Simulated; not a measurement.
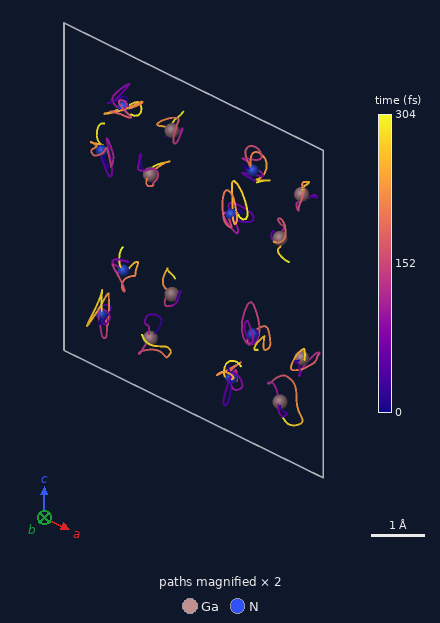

First-principles dynamics of a 16-atom cell of GaN (set up in P6_3mc), 304 fs long. Lines trace each atom's path, coloured by time; spheres stand at the starting positions. The excursions are magnified 2 times. Seen along the b axis in the reduced simulation cell.

Computed with DFT PBE, scalar-relativistic, plane waves, PAW. Run with plane-wave cutoff 420 eV; k-point mesh 2 × 2 × 2; Fermi-Dirac smearing 0.103 eV; volume 1.04 times that of the reference cell; Langevin thermostat and barostat (NPT); set temperature 1200 K; time step 4 fs; friction 0.005 per fs; target pressure 0 GPa.

Input file:
```yaml
crystal:
  lattice:
    - [-1.6109232801, -2.7902009682, -5.2339814801]
    - [-1.6109232801, -2.7902009682, 5.2339814801]
    - [-3.2218465602, 5.5804019364, 0.0]
  atoms:
    - { symbol: Ga, position: [0.3333333333, 0.3333333333, 0.1666666667] }
    - { symbol: Ga, position: [0.3333333333, 0.3333333333, 0.6666666667] }
    - { symbol: Ga, position: [0.8333333333, 0.8333333333, 0.1666666667] }
    - { symbol: Ga, position: [0.8333333333, 0.8333333333, 0.6666666667] }
    - { symbol: Ga, position: [0.9166666667, 0.4166666667, 0.8333333333] }
    - { symbol: Ga, position: [0.9166666667, 0.4166666667, 0.3333333333] }
    - { symbol: Ga, position: [0.4166666667, 0.9166666667, 0.8333333333] }
    - { symbol: Ga, position: [0.4166666667, 0.9166666667, 0.3333333333] }
    - { symbol: "N", position: [0.1458333333, 0.5208333333, 0.1666666667] }
    - { symbol: "N", position: [0.1458333333, 0.5208333333, 0.6666666667] }
    - { symbol: "N", position: [0.6458333333, 0.0208333333, 0.1666666667] }
    - { symbol: "N", position: [0.6458333333, 0.0208333333, 0.6666666667] }
    - { symbol: "N", position: [0.7291666667, 0.6041666667, 0.8333333333] }
    - { symbol: "N", position: [0.7291666667, 0.6041666667, 0.3333333333] }
    - { symbol: "N", position: [0.2291666667, 0.1041666667, 0.8333333333] }
    - { symbol: "N", position: [0.2291666667, 0.1041666667, 0.3333333333] }
basis:
  ecutwfc: 420
kpoints:
  mp_grid: { grid: [2, 2, 2], shift: [0.5, 0.5, 0.5] }
hamiltonian:
  xc: pbe
scf:
  occupations: { method: fermi_dirac, width: 0.1034 }
  lower_state_search: "off"
  convergence: { dr2_threshold: 1.0e-07 }
output:
  forces: true
  stress: true
md:
  timestep: 4.0
  n_steps: 76
  ensemble: npt_langevin
  temperature: 1200.0
  initial_velocities: maxwell_boltzmann
  seed: 37063
  friction: 0.005
  pressure: 0.0
```

Run as
```bash
dft run input.yaml --threads 4 --pin off --max-ram 5120MiB --backend cpu --events-out ev --progress --plain --runs-dir out
```

> Describe the motion.

In the second half of the run the atoms are, in the root-mean-square, this far from where they began (common drift taken out): Ga 0.18 Å, N 0.15 Å. That is small against the typical shortest distance between atoms in the first frame, about 2.0 Å: the atoms vibrate about their sites and the arrangement holds. The time step of 4 fs is long for the fastest vibrations here (lightest element nitrogen).

The run took of the order of 13 core-minutes on a shared host.
